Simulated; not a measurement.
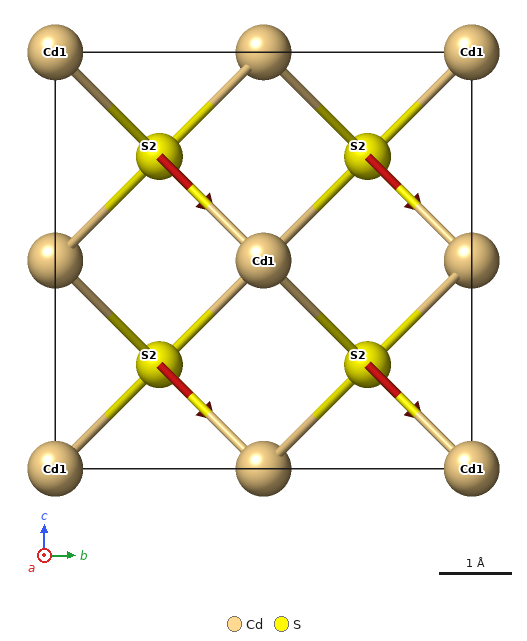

Energy scan for a crystal of CdS (F-43m), in which the whole S sublattice is shifted rigidly, towards the nearest copy of atom 2 (S) at 4.115 Å, all else fixed. The picture shows the reference cell. The red arrows give the direction of positive displacement. The picture is a ball-and-stick view of the conventional cell (4 times the calculation's cell), seen along the a axis. Lengths and directions refer to the drawn axes.

These are results of an electronic-structure code, DFT r2SCAN, scalar-relativistic, plane waves, PAW, not measurements. (plane-wave cutoff 500 eV; k-point mesh 8 × 8 × 8; occupations gaussian; smearing width 0.05 eV; no spin polarisation). Energies (free energies at the smearing named) are counted from the cell as listed in its source, which wasn't relaxed.

Input
```yaml
crystal:
  lattice:
    - [0.0, 2.91, 2.91]
    - [2.91, 0.0, 2.91]
    - [2.91, 2.91, 0.0]
  atoms:
    - { symbol: Cd, position: [0.0, 0.0, 0.0] }
    - { symbol: S, position: [0.75, 0.75, 0.75] }
basis:
  ecutwfc: 500
kpoints:
  mp_grid: { grid: [8, 8, 8] }
hamiltonian:
  xc: r2scan
scf:
  occupations: { method: gaussian, width: 0.05 }
output:
  forces: true
  stress: true
  eigenvalues: true
```

Run as
```bash
dft run input.yaml --threads 1 --pin off --max-ram 2560MiB --backend cpu --events-out ev --progress --plain --runs-dir out
```

**Predict the energy profile (the displacement: −0.3000, −0.2250, −0.1500, −0.0750, 0.0000, 0.0375, 0.0750, 0.1125, 0.1500, 0.1875, 0.2250, 0.2625, 0.3000 Å).**

```csv
displacement (Å),energy change (meV/cell)
−0.3000,256.5
−0.2250,140.0
−0.1500,60.9
−0.0750,15.0
0.0000,0.0
0.0375,3.7
0.0750,15.0
0.1125,34.0
0.1500,60.9
0.1875,96.0
0.2250,140.0
0.2625,193.3
0.3000,256.5
```

Points that are alike by symmetry were computed once.

Of the computed points the lowest is at the displacement 0.00 Å, 0.0 meV/cell. At the ends of the scan the energy is 256.5 meV/cell (−0.30 Å) and 256.5 meV/cell (0.30 Å). A fit over the points gives a curvature at zero of about 5.3 eV/Å² per cell. The well is symmetric. At the highest point the shortest interatomic distance is 2.28 Å, against 2.52 Å in the reference. The distortion takes the space group from F-43m to Cm.

Cost: 9 of the runs behind this (r2SCAN single point; inputs of 2 atoms) needed 6.2 to 39 s of wall time each (median 28 s), on one thread of Arm Neoverse V1. The hosts were shared with other jobs. The program was a development build.
